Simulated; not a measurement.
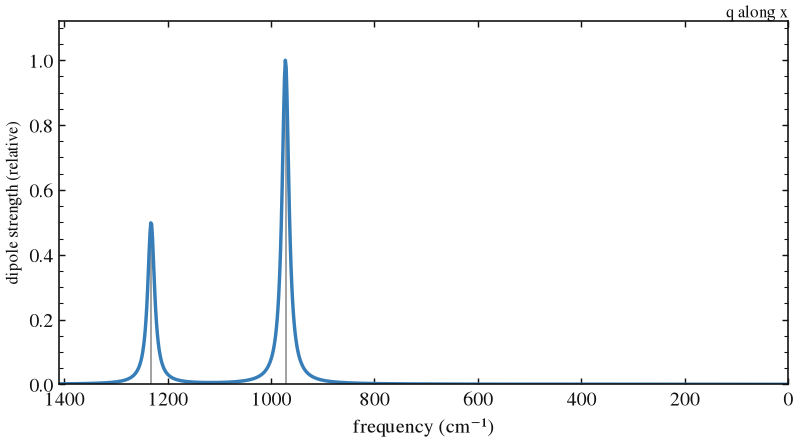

Method: optical phonons of an insulator on the approach to the zone centre along x, y and z with the field of polar modes, imaginary frequencies are negative; plane waves with PAW datasets. Level: LDA, no spin polarisation.

wave cutoff 420 eV; k mesh 10×10×10; occupations fixed; pressure 20 GPa.

Structure:
```
Na H
1.0
     0.00000    2.07613    2.07613
     2.07613    0.00000    2.07613
     2.07613    2.07613    0.00000
Na H
1 1
Direct
  0.00000 0.00000 0.00000
  0.50000 0.50000 0.50000
```

Caption: Polar optical modes, transverse and longitudinal, approaching the zone centre along x for NaH, space group Fm-3m (No. 225). Lines are broadened by Lorentzians of 16 cm⁻¹ full width; the spectrum is scaled to its strongest line.

The transverse (TO, twofold) lines lie at 972.0 and the longitudinal (LO) ones at 1232.0 cm⁻¹, the same along x, y and z by the cubic symmetry.

Run time: the LDA phonon run behind this took 11 s of wall time on one thread of Arm Neoverse N1. The command was `dft run input.yaml --threads 1 --pin off --max-ram 1228MiB --backend cpu --events-out ev --progress --plain --runs-dir out`. The host was shared, so the time is rough. The program was a development build.
